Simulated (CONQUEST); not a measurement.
SrCl₂: molecular dynamics (part 4 of 4)

The same run, continued: SrCl₂ (Fm-3m, 6 atoms in the cell); Kohn-Sham DFT of a periodic cell, revPBE, PseudoDojo NC PBE, no spin polarisation (CONQUEST 1.3); 3×3×2 k-mesh, methfessel-paxton of 0.1 eV. The structure derives from an entry of the Crystallography Open Database. The geometry was changed: volume scaled by 1.25. The settings are looser than a standard set-up, so the numbers are not reference values.

Geometry of the input (Å; fractional positions):
```
5.3142  0.0000  0.0000
0.0000  5.3142  0.0000
0.0000  0.0000  7.5154
Sr 0.0000  0.0000  0.0000
Sr 0.5000  0.5000  0.5000
Cl 0.0000  0.5000  0.2500
Cl 0.5000  0.0000  0.7500
Cl 0.0000  0.5000  0.7500
Cl 0.5000  0.0000  0.2500
```

### Output, continued
```
    md_run: iteration    20
    integrate_pt: first call
    update_pos_and_box: starting

    Screened ion int: energy:     -97.876826298857 Ha

      PulayMixSC: Starting Pulay mixing, A_up =  0.300 A_dn =  0.300
      PulayMixSC: Spin non-polarised calculation.
          Harris-Foulkes Energy            :      -134.644973325781507 Ha
          Free Energy (E-TS)               :      -134.644912720723795 Ha
      PulayMixSC: Pulay iteration     1 residual:              0.66190E-05
      PulayMixSC: reached SCF residual of  0.66190E-05 after      1 iterations
      | Number of electrons      =        48.000000
      | GS Energy with kT -> 0   =      -134.644927871988216 Ha
      | Free Energy as E-TS      =      -134.644912720723795 Ha
      |* Harris-Foulkes energy   =      -134.644973325781507 Ha
      |* DFT total energy        =      -134.644973069657993 Ha

      force: Maximum force :        0.00275183(Ha/a0) on atom         1 in z direction
      force: Force Residual:        0.00205699 Ha/a0
      force: Total stress:          2.79350266     3.17565767     2.97033728 GPa
      force: Average pressure:     -2.97983254 GPa

      get_E_and_F: Change in energy during last step of electronic optimisation: -0.13465E+03
    integrate_pt: second call

    MD step:     20 KE:         0.01702864 Ha IntEnergy:        -134.64497333 Ha TotalEnergy:        -134.62794468 Ha
    Ionic temperature       :    597.47766072 K
    Maximum force:               0.00275183 Ha/a0
    Force Residual:              0.00205699 Ha/a0
    Energy change:               0.00010677 Ha
    Conserved quantity H'   :   -134.62794468 Ha
    Components of conserved quantity
    Kinetic energy          :      0.01702864 Ha
    Potential energy        :   -134.64497333 Ha

      Simulation cell dimensions:    10.0424 a0 x    10.0424 a0 x    14.2021 a0

      Atomic coordinates (a0)
         Atom         X         Y         Z  Species
            1    0.2424    0.0311   14.1654        1
            2    4.8592    5.0358    7.1206        1
            3    0.1211    4.9985    3.4595        2
            4    4.8253    0.0631   10.7836        2
            5    9.9581    5.0071   10.5172        2
            6    4.9813    9.9030    3.6863        2
    get_T_and_KE: KE:     0.017029 Ha
    get_T_and_KE: T:    597.477642 K
    get_P_and_stress:  P:    -2.746637 GPa
    get_P_and_stress: PV:     0.000000 Ha
    write_md_data: starting

    BIBLIOGRAPHY: Please consider citing the following references in the conquest.bib file

    CONQUEST:         Bowler2002pt, Miyazaki2004, Nakata2020
    Basis:            Bowler2019
    DM:               Bowler:2006xr
    Pseudopotentials: Hamann2013, Bowler2019
    MD:               Arita2014,
    XC functional:    Zhang1998

    Warnings written to file Conquest_warnings; please check
```

### File coords.dat
```
   10.0423939798     0.0000000000     0.0000000000
    0.0000000000    10.0423939798     0.0000000000
    0.0000000000     0.0000000000    14.2020897653
6
  0.0000000000   0.0000000000   0.0000000000 1 T T T
  5.0211969899   5.0211969899   7.1010448827 1 T T T
  0.0000000000   5.0211969899   3.5505224413 2 T T T
  5.0211969899   0.0000000000  10.6515673240 2 T T T
  0.0000000000   5.0211969899  10.6515673240 2 T T T
  5.0211969899   0.0000000000   3.5505224413 2 T T T
```

### File coord_next.dat
```
     10.04239397979999993      0.00000000000000000      0.00000000000000000
      0.00000000000000000     10.04239397979999993      0.00000000000000000
      0.00000000000000000      0.00000000000000000     14.20208976530000022
       6
      0.24244005962523194      0.03111138974357889     14.16540635700611261     1  T  T  T
      4.85924723933966618      5.03583254194534380      7.12057202028584246     1  T  T  T
      0.12109320168795497      4.99846226700071306      3.45949016328453629     2  T  T  T
      4.82532488213589428      0.06312663329781375     10.78361205217442809     2  T  T  T
      9.95806402857709472      5.00706951894421781     10.51723214033533615     2  T  T  T
      4.98125045574582259      9.90301205026176312      3.68627632978663966     2  T  T  T
```

### Trajectory as extended XYZ (Å, eV, eV/Å), 13 of the 21 frames kept, from step=0 to step=20
```
6
Lattice="5.3142 0.0000 0.0000 0.0000 5.3142 0.0000 0.0000 0.0000 7.5154" Properties=species:S:1:pos:R:3:forces:R:3 step=0 time_fs=0.0 energy=-3663.90392 temperature=600.0 pressure_GPa=0.23
Sr    0.0000    0.0000    0.0000    0.0000   0.0000   0.0000
Sr    2.6571    2.6571    3.7577    0.0000   0.0000   0.0000
Cl    0.0000    2.6571    1.8789    0.0000   0.0000   0.0000
Cl    2.6571    0.0000    5.6366    0.0000   0.0000   0.0000
Cl    0.0000    2.6571    5.6366    0.0000   0.0000   0.0000
Cl    2.6571    0.0000    1.8789    0.0000   0.0000   0.0000
6
Lattice="5.3142 0.0000 0.0000 0.0000 5.3142 0.0000 0.0000 0.0000 7.5154" Properties=species:S:1:pos:R:3:forces:R:3 step=2 time_fs=2.0 energy=-3663.90361 temperature=603.2 pressure_GPa=-2.98
Sr    0.0128    0.0016    7.5134    0.0198   0.0034   0.0182
Sr    2.6486    2.6579    3.7588   -0.0168  -0.0003  -0.0193
Cl    0.0065    2.6560    1.8743   -0.0224  -0.0258  -0.0373
Cl    2.6467    0.0035    5.6434    0.0127  -0.0099   0.0392
Cl    5.3097    2.6563    5.6296   -0.0144   0.0091   0.0042
Cl    2.6549    5.3067    1.8859    0.0211   0.0242   0.0055
6
Lattice="5.3142 0.0000 0.0000 0.0000 5.3142 0.0000 0.0000 0.0000 7.5154" Properties=species:S:1:pos:R:3:forces:R:3 step=3 time_fs=3.0 energy=-3663.90335 temperature=605.1 pressure_GPa=-2.97
Sr    0.0192    0.0025    7.5124    0.0950   0.0023   0.0096
Sr    2.6443    2.6583    3.7594   -0.0671   0.0128  -0.0159
Cl    0.0097    2.6555    1.8720    0.0917   0.0020   0.0082
Cl    2.6415    0.0052    5.6468   -0.1295   0.0065   0.0158
Cl    5.3074    2.6559    5.6260    0.0476  -0.0167  -0.0830
Cl    2.6539    5.3029    1.8894   -0.1130  -0.0500   0.0872
6
Lattice="5.3142 0.0000 0.0000 0.0000 5.3142 0.0000 0.0000 0.0000 7.5154" Properties=species:S:1:pos:R:3:forces:R:3 step=5 time_fs=5.0 energy=-3663.90270 temperature=606.8 pressure_GPa=-2.96
Sr    0.0320    0.0041    7.5104    0.0501  -0.0011   0.0246
Sr    2.6358    2.6590    3.7604   -0.0482   0.0034  -0.0232
Cl    0.0162    2.6544    1.8674    0.0149  -0.0095  -0.0134
Cl    2.6310    0.0087    5.6537   -0.0320  -0.0211   0.0217
Cl    5.3029    2.6550    5.6190    0.0333   0.0037  -0.0467
Cl    2.6517    5.2953    1.8965   -0.0341   0.0122   0.0524
6
Lattice="5.3142 0.0000 0.0000 0.0000 5.3142 0.0000 0.0000 0.0000 7.5154" Properties=species:S:1:pos:R:3:forces:R:3 step=7 time_fs=7.0 energy=-3663.90148 temperature=609.2 pressure_GPa=-2.93
Sr    0.0449    0.0058    7.5084    0.0500  -0.0056   0.0370
Sr    2.6273    2.6598    3.7615   -0.0730   0.0046  -0.0343
Cl    0.0227    2.6532    1.8627    0.0251  -0.0125   0.0043
Cl    2.6206    0.0122    5.6606   -0.0253  -0.0360  -0.0079
Cl    5.2984    2.6542    5.6119    0.0544   0.0144  -0.0820
Cl    2.6495    5.2878    1.9036   -0.0413   0.0265   0.0882
6
Lattice="5.3142 0.0000 0.0000 0.0000 5.3142 0.0000 0.0000 0.0000 7.5154" Properties=species:S:1:pos:R:3:forces:R:3 step=8 time_fs=8.0 energy=-3663.90052 temperature=609.7 pressure_GPa=-2.91
Sr    0.0513    0.0066    7.5074    0.0081  -0.0006   0.0389
Sr    2.6230    2.6602    3.7621   -0.0402  -0.0001  -0.0344
Cl    0.0260    2.6527    1.8604   -0.0757  -0.0393  -0.1338
Cl    2.6154    0.0139    5.6640    0.0710  -0.0342   0.1205
Cl    5.2962    2.6538    5.6083   -0.0402   0.0120   0.0483
Cl    2.6484    5.2840    1.9072    0.0584   0.0571  -0.0366
6
Lattice="5.3142 0.0000 0.0000 0.0000 5.3142 0.0000 0.0000 0.0000 7.5154" Properties=species:S:1:pos:R:3:forces:R:3 step=10 time_fs=10.0 energy=-3663.89797 temperature=609.4 pressure_GPa=-2.90
Sr    0.0642    0.0082    7.5054    0.0110  -0.0029   0.0471
Sr    2.6144    2.6610    3.7631   -0.0526   0.0007  -0.0408
Cl    0.0324    2.6515    1.8556   -0.0348  -0.0318  -0.0900
Cl    2.6049    0.0173    5.6710    0.0127  -0.0389   0.0725
Cl    5.2917    2.6530    5.6012   -0.0027   0.0135  -0.0065
Cl    2.6462    5.2766    1.9144    0.0162   0.0478   0.0199
6
Lattice="5.3142 0.0000 0.0000 0.0000 5.3142 0.0000 0.0000 0.0000 7.5154" Properties=species:S:1:pos:R:3:forces:R:3 step=12 time_fs=12.0 energy=-3663.89477 temperature=609.2 pressure_GPa=-2.87
Sr    0.0770    0.0099    7.5035   -0.0147  -0.0038   0.0635
Sr    2.6059    2.6618    3.7641   -0.0341  -0.0051  -0.0465
Cl    0.0389    2.6503    1.8508   -0.0397  -0.0355  -0.1688
Cl    2.5946    0.0207    5.6781    0.0250  -0.0421   0.1345
Cl    5.2872    2.6523    5.5941    0.0021   0.0136   0.0710
Cl    2.6440    5.2692    1.9216    0.0263   0.0493  -0.0525
6
Lattice="5.3142 0.0000 0.0000 0.0000 5.3142 0.0000 0.0000 0.0000 7.5154" Properties=species:S:1:pos:R:3:forces:R:3 step=13 time_fs=13.0 energy=-3663.89298 temperature=608.3 pressure_GPa=-2.86
Sr    0.0835    0.0107    7.5025   -0.0606  -0.0106   0.0788
Sr    2.6015    2.6622    3.7647   -0.0169  -0.0136  -0.0502
Cl    0.0420    2.6497    1.8484   -0.0587  -0.0372  -0.0357
Cl    2.5894    0.0223    5.6816    0.0631  -0.0656  -0.0157
Cl    5.2850    2.6519    5.5905    0.0330   0.0450  -0.0275
Cl    2.6430    5.2655    1.9252    0.0608   0.0992   0.0468
6
Lattice="5.3142 0.0000 0.0000 0.0000 5.3142 0.0000 0.0000 0.0000 7.5154" Properties=species:S:1:pos:R:3:forces:R:3 step=15 time_fs=15.0 energy=-3663.88906 temperature=606.7 pressure_GPa=-2.84
Sr    0.0963    0.0124    7.5006   -0.0812  -0.0113   0.0986
Sr    2.5929    2.6629    3.7657   -0.0124  -0.0148  -0.0584
Cl    0.0484    2.6484    1.8434   -0.0711  -0.0485   0.0033
Cl    2.5791    0.0256    5.6887    0.0590  -0.0774  -0.0669
Cl    5.2806    2.6512    5.5834    0.0145   0.0558  -0.0695
Cl    2.6409    5.2582    1.9324    0.0840   0.1124   0.0983
6
Lattice="5.3142 0.0000 0.0000 0.0000 5.3142 0.0000 0.0000 0.0000 7.5154" Properties=species:S:1:pos:R:3:forces:R:3 step=17 time_fs=17.0 energy=-3663.88443 temperature=603.5 pressure_GPa=-2.81
Sr    0.1091    0.0140    7.4987   -0.0805  -0.0065   0.1099
Sr    2.5843    2.6637    3.7666   -0.0263  -0.0105  -0.0583
Cl    0.0547    2.6471    1.8384   -0.0304  -0.0434  -0.0387
Cl    2.5688    0.0288    5.6958    0.0223  -0.0749  -0.0555
Cl    5.2761    2.6505    5.5762    0.0214   0.0461  -0.0479
Cl    2.6389    5.2511    1.9397    0.0475   0.0680   0.0834
6
Lattice="5.3142 0.0000 0.0000 0.0000 5.3142 0.0000 0.0000 0.0000 7.5154" Properties=species:S:1:pos:R:3:forces:R:3 step=18 time_fs=18.0 energy=-3663.88194 temperature=602.0 pressure_GPa=-2.80
Sr    0.1155    0.0148    7.4978   -0.1115  -0.0055   0.1274
Sr    2.5800    2.6641    3.7671   -0.0116  -0.0183  -0.0627
Cl    0.0578    2.6464    1.8358   -0.0437  -0.0409  -0.1627
Cl    2.5637    0.0303    5.6994    0.0457  -0.0752   0.0617
Cl    5.2740    2.6502    5.5726    0.0114   0.0416   0.0943
Cl    2.6379    5.2475    1.9434    0.0715   0.0747  -0.0517
6
Lattice="5.3142 0.0000 0.0000 0.0000 5.3142 0.0000 0.0000 0.0000 7.5154" Properties=species:S:1:pos:R:3:forces:R:3 step=20 time_fs=20.0 energy=-3663.87634 temperature=597.5 pressure_GPa=-2.75
Sr    0.1283    0.0165    7.4960   -0.1023  -0.0019   0.1415
Sr    2.5714    2.6648    3.7680   -0.0212  -0.0165  -0.0660
Cl    0.0641    2.6451    1.8307   -0.0129  -0.0365  -0.1167
Cl    2.5535    0.0334    5.7064    0.0458  -0.0712  -0.0229
Cl    5.2696    2.6496    5.5655    0.0177   0.0410   0.0369
Cl    2.6360    5.2404    1.9507    0.0477   0.0556   0.0044
```

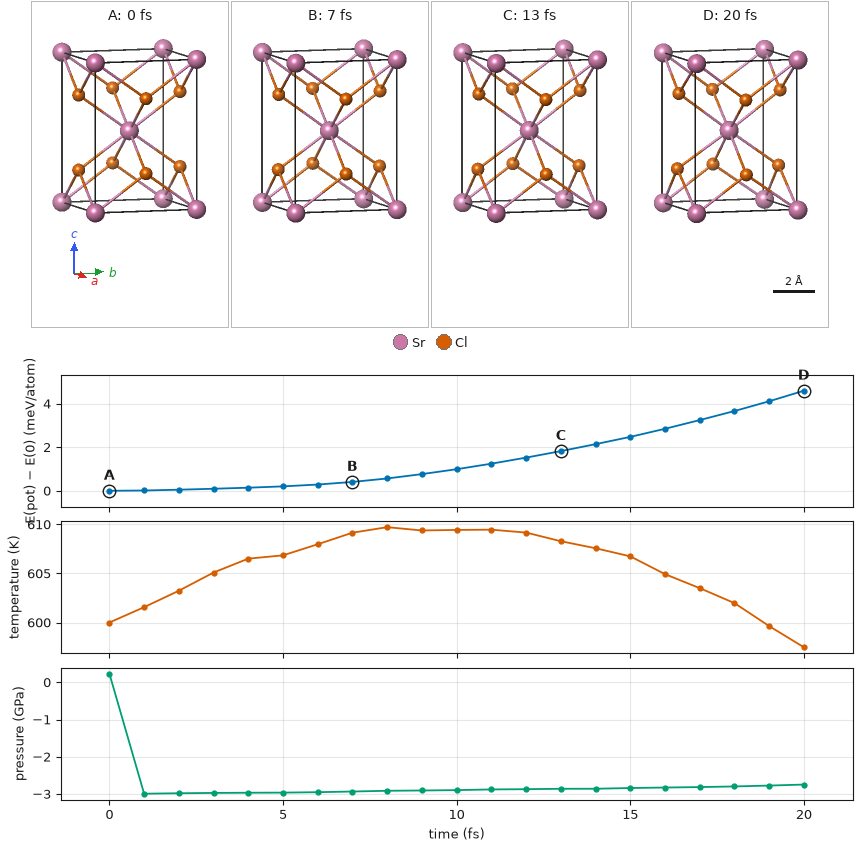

Frames of the molecular dynamics (ball-and-stick, simulation cell, seen slightly off an axis) above the curves, on which the letters mark them. The trajectory kept here has 21 frames over 20 fs. The temperature starts at 600 K, ranges from 597 to 610 K and averages 605 K over the second half. The potential energy ends 4.6 meV/atom above its first value. The conserved quantity stays within 4.3 meV/atom. With the common drift removed, the root-mean-square displacement is 0.10 Å.

### Summary

| quantity | value |
| --- | --- |
| outcome | finished |
| mean temperature over the second half | 605 K |
| trajectory | 21 frames kept, 20 fs |
| space group of the start (tolerance 0.01 Å) | Fm-3m (225) |
| electrons treated | 48 |
| potential energy (free energy of the electrons) (last step) | −3663.8747 eV |
| Fermi energy of the self-consistent step (last step) | −7.172 eV |
| gap on the k-point mesh (last step) | 4.82 eV |
| final volume (last step) | 212.24 Å³ |

### Remarks

Settings noted for this run: SC.MaxPulay set to 2; SC.LinearMixingFactor set to 0.3. The settings depart from the standard set-up of this series, which can bear on the numbers. Further notes kept with the run: read_and_write: Functional in input file differs to pseudopotential but proceeding: 102 101. Points of doubt noted for this run: potential of other functional; small atomic basis. So short a trajectory is not equilibrated.

Hardware used: one thread of Intel Xeon 6975P-C (Granite Rapids). The host was shared with other jobs.
